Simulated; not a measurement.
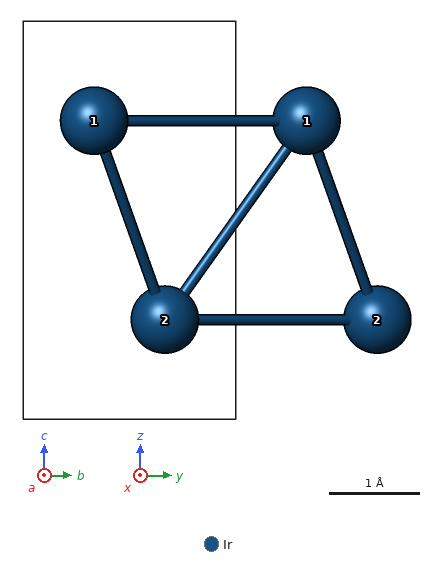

Solid Ir (P6_3/mmc): the cell is strained equally along x and y and separately along z, with the atoms kept at their fractional coordinates. x, y and z are the Cartesian axes of the input. The picture shows the reference cell. A ball-and-stick model of the cell of the calculation, repeated 2 × 2 × 1 with one cell outlined, seen along the a axis.

Method: DFT r2SCAN, scalar-relativistic, plane waves, PAW. Set-up: plane-wave cutoff 500 eV; k-point mesh 18 × 18 × 12; occupations gaussian; smearing width 0.15 eV; no spin polarisation. Energies (free energies at the smearing named) are counted from the cell as listed in its source, which wasn't relaxed.

The input:
```yaml
crystal:
  lattice:
    - [2.7513778946, 0.0, 0.0]
    - [-1.3756889473, 2.3827631521, 0.0]
    - [0.0, 0.0, 4.46229]
  atoms:
    - { symbol: Ir, position: [0.6666666667, 0.3333333333, 0.75] }
    - { symbol: Ir, position: [0.3333333333, 0.6666666667, 0.25] }
basis:
  ecutwfc: 500
kpoints:
  mp_grid: { grid: [18, 18, 12] }
hamiltonian:
  xc: r2scan
scf:
  occupations: { method: gaussian, width: 0.15 }
output:
  forces: true
  stress: true
  eigenvalues: true
```

Run as
```bash
dft run input.yaml --threads 1 --pin off --max-ram 2560MiB --backend cpu --events-out ev --progress --plain --runs-dir out
```

Give the energy at each point on a grid with rows −0.080, −0.040, 0.000, 0.040, 0.080 and columns −0.080, −0.040, 0.000, 0.040, 0.080 (strain along x and y; strain along z).

Rows: strain along x and y; columns: strain along z; values in meV/atom.

|  | −0.080 | −0.040 | 0.000 | 0.040 | 0.080 |
| --- | --- | --- | --- | --- | --- |
| −0.080 | 1046 | 688 | 494 | 423 | 437 |
| −0.040 | 401 | 164 | 68 | 71 | 144 |
| 0.000 | 143 | 14 | 0 | 69 | 192 |
| 0.040 | 133 | 102 | 160 | 282 | 449 |
| 0.080 | 285 | 334 | 455 | 624 | 825 |

In pairs of (strain along x and y; strain along z): the lowest computed point lies at (0.000, 0.000) (0 meV/atom), the highest at (−0.080, −0.080) (1046 meV/atom). The valley is tilted: raising the in-plane strain is made harder by raising the strain along z (cross term 0.48 of the geometric mean of the two curvatures). Over the ranges scanned the energy rises more along the first axis, the in-plane strain. The pressure runs from −49.1 GPa at (0.080, 0.080) to 146.8 GPa at (−0.080, −0.080).

Timing: 25 of the runs behind this (r2SCAN single point; inputs of 2 atoms) took 13 to 44 s of wall time each (median 30 s), on one thread of AMD EPYC 7R43 (Zen 3) or Arm Neoverse N1. The hosts were shared, and the program was a development build.
